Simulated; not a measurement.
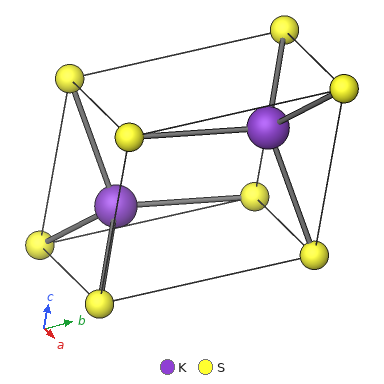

System: K₂S, space group Fm-3m (No. 225). The picture shows the cell.

Input file:
```
crystal:
  lattice:
    - [0.0, 3.70270514, 3.70270514]
    - [3.70270514, 0.0, 3.70270514]
    - [3.70270514, 3.70270514, 0.0]
  atoms:
    - { symbol: K, position: [0.75, 0.75, 0.75] }
    - { symbol: K, position: [0.25, 0.25, 0.25] }
    - { symbol: S, position: [0.0, 0.0, 0.0] }
kpoints:
  mp_grid: { grid: [6, 6, 6] }
hamiltonian:
  xc: pbe
scf:
  occupations: { method: fixed }
dielectric: {}
```

Launched with:
```bash
dft run input.yaml --threads 2 --pin off --max-ram 18432MiB --backend cpu --events-out ev --progress --plain --runs-dir out
```

Calculation: Born effective charges by linear response at the zone centre, in units of the proton charge, Cartesian axes of the given cell; DFT, PBE, plane waves, PAW. Level: PBE, no spin polarisation.

| setting | value |
| --- | --- |
| periodic directions | 3 |
| potentials | PAW |
| wave cutoff | 420 eV |
| k mesh | 6×6×6 |

What does the calculation give for the mean Born effective charge of each atom? The cases: K 1; K 2; S.

The largest in size is that of S, −1.95 e, and the charges add up to 0.00 e. The charges are isotropic.

```tsv
atom	mean Born effective charge (e)
K 1	0.973
K 2	0.973
S	-1.946
```

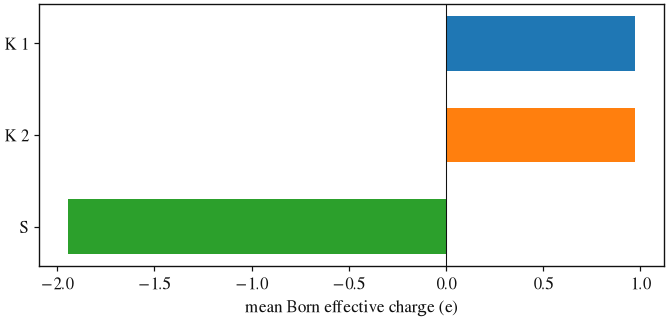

Time and hardware: the run behind this (3 atoms in its input) took 16 s of wall time on 2 threads of AMD EPYC 7R13 (Zen 3), with a peak memory of 0.67 GiB. The host was shared, and the program was a development build.
